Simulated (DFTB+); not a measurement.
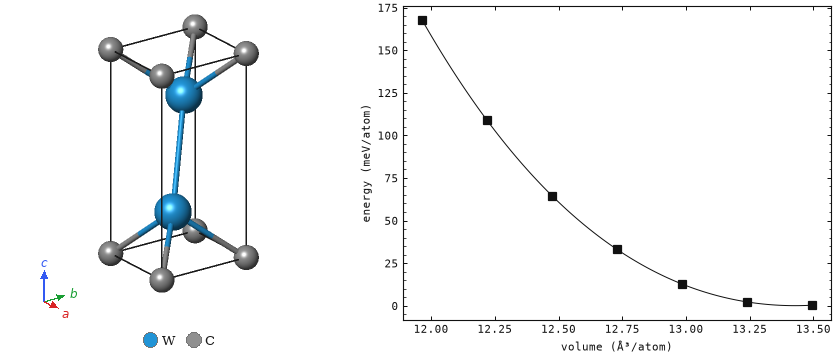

Computed with DFTB+ 25.1: tight-binding or semiempirical theory, no spin polarisation; energies at scaled volumes of the given cell, shape and fractions fixed, counted from the fit's minimum, third-order Birch-Murnaghan fit. Level: GFN1-xTB.

k mesh 4×4×5; occupations Fermi–Dirac; smearing width 0.05 eV; potentials the method's own minimal valence basis; program settings supercell 2,2,1, atoms in supercell 12.

Structure:
```
CELL_PARAMETERS angstrom
3.07005 0.00000 0.00000
-1.53502 2.65874 0.00000
0.00000 0.00000 4.67843
ATOMIC_POSITIONS crystal
W 0.66667 0.33333 0.25367
W 0.33333 0.66667 0.74633
C 0.00000 0.00000 0.00000
```

Caption: Energy against volume for W₂C, space group P-3m1 (No. 164). The conventional cell is drawn beside the plot.

A third-order Birch–Murnaghan fit gives V0 = 13.43 Å³/atom, B0 = 256 GPa and B′ = 6.1. The energy falls from 168 meV/atom at volume 11.97 Å³/atom to 0 meV/atom at 13.49 Å³/atom.

Keep in mind: older periodic electrostatics; shape and atomic fractions are frozen while scaling, which makes layered, chain and framework solids too stiff.

Run times: 8 timed runs behind this took 5.7 to 41 s of wall time each (median 5.9 s), on one thread of Intel Xeon Platinum 8488C (Sapphire Rapids). Launch command: `dftb+ > dftb.out`. The hosts were shared with other jobs.
